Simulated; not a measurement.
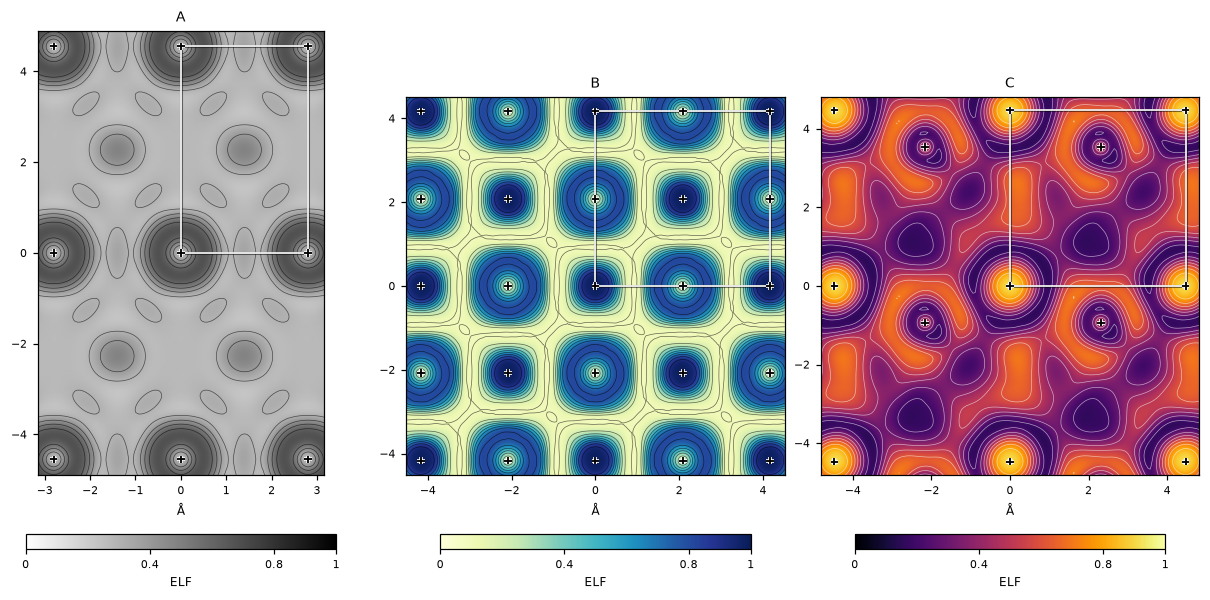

The electron localisation function of 3 systems, each on a plane through atoms (crosses mark nuclei in the plane).

Theory: Kohn-Sham DFT of a periodic cell, PBEsol, built-in PAW.

System 1: CoO, the (010) plane of the conventional cell. Space group Fm-3m; spin-polarised.

System 2: Ir, the (010) plane of the conventional cell. Space group P6₃/mmc; a cell that goes back to a database of computed crystals (as listed there, or changed since), not necessarily the ambient phase; computed pressure about −28 GPa in this cell.

System 3: MnSi, the (010) plane of the conventional cell. Space group P2₁3; spin-polarised.

```
Mn Si
1.0
     4.46934    0.00000    0.00000
     0.00000    4.46934    0.00000
     0.00000    0.00000    4.46934
Mn Si
4 4
Direct
  0.86290 0.63710 0.36290
  0.63710 0.36290 0.86290
  0.36290 0.86290 0.63710
  0.13710 0.13710 0.13710
  0.15460 0.34540 0.65460
  0.34540 0.65460 0.15460
  0.65460 0.15460 0.34540
  0.84540 0.84540 0.84540
```

Question: Match each panel to its system.

Answer: Panel A is system 2, Ir: the plane holds Ir. Ir–Ir (2.81 Å): the ELF is about 0.35 at the midpoint; no shared electron pair shows on this line. Panel B is system 1, CoO: the plane holds Co and O. Co–O (2.08 Å): the ELF peaks at about 0.80 in the valence shell of O, 0.6 Å from its nucleus, and is about 0.15 at the midpoint (no localised pair shows between them). Panel C is system 3, MnSi: the plane holds Mn and Si. Mn–Si (2.35 Å): the ELF peaks at about 0.70 in the valence shell of Si, 0.9 Å from its nucleus, and is about 0.45 at the midpoint.

Wall time of the runs: PBEsol single point (2 atoms), 1.7 s on one thread; PBEsol cell relaxation (2 runs, 2 to 8 atoms), 50 to 83 s each on 2 to 4 threads. They ran on various AMD EPYC, Arm Neoverse and Intel Xeon processors. Launch command of the longest: `dft run input.yaml --threads 2 --pin off --max-ram 5632MiB --backend cpu --events-out ev --progress --plain --runs-dir out`. The times give a sense of scale, and aren't a controlled comparison. The hosts were shared, and the program was a development build.
